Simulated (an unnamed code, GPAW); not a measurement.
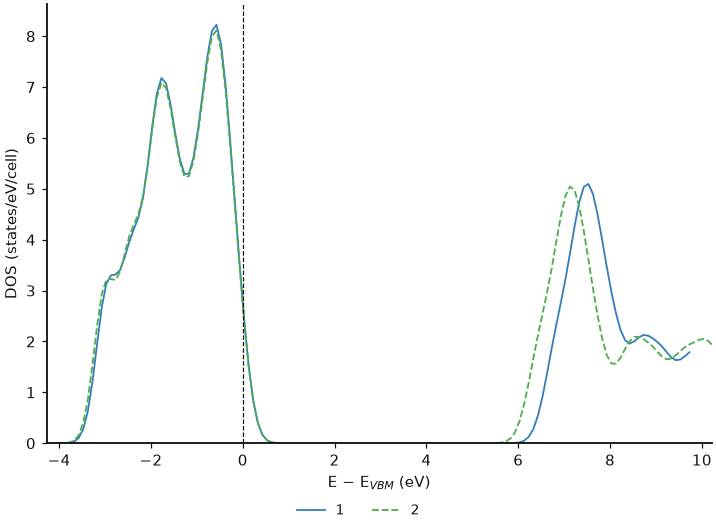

Total densities of states of ScF3, space group Pm-3m, 4 atoms in the cell (cubic a = 4.012 Å), by two methods on the same cell. The DOS curves are built from the levels of the k mesh with Gaussians 0.55 eV wide, which also blur the band edges; ripples of that width can come from the mesh. Each is counted from its own valence-band top.

Q: Which curve is which? The methods: LDA (unnamed code), PBEsol+U (1 eV) (GPAW).

A: 1 is PBEsol+U (1 eV) (GPAW); 2 is LDA (unnamed code). PBEsol+U (1 eV) (GPAW) gives a gap of 6.58 eV and LDA (unnamed code) gives a gap of 6.21 eV.

Settings. PBEsol+U (1 eV) (GPAW): Sc d U = 1 eV, PAW data sets generated in the run's folder for this functional, no spin polarisation, no spin-orbit coupling, 7×7×7 k mesh, 800 eV cutoff, Fermi-Dirac smearing of 0.05 eV (GPAW). LDA (unnamed code): unnamed-code PAW, no spin polarisation, no spin-orbit coupling, 7×7×7 k mesh, 420 eV cutoff, Fermi-Dirac smearing of 0.05 eV (unnamed code).

Gaps are the smallest over all k points computed. The two runs differ in program as well. LDA (unnamed code): the PAW data sets were made with another functional. LDA, GGA and most meta-GGA functionals understate gaps.

Wall-clock times with 4 atoms in the input: LDA band structure in the unnamed code, 2.4 s on 2 threads of Intel Xeon at 2.7 GHz. Time covers all that its run computed. The hosts were shared with other jobs. The unnamed code was a development build.
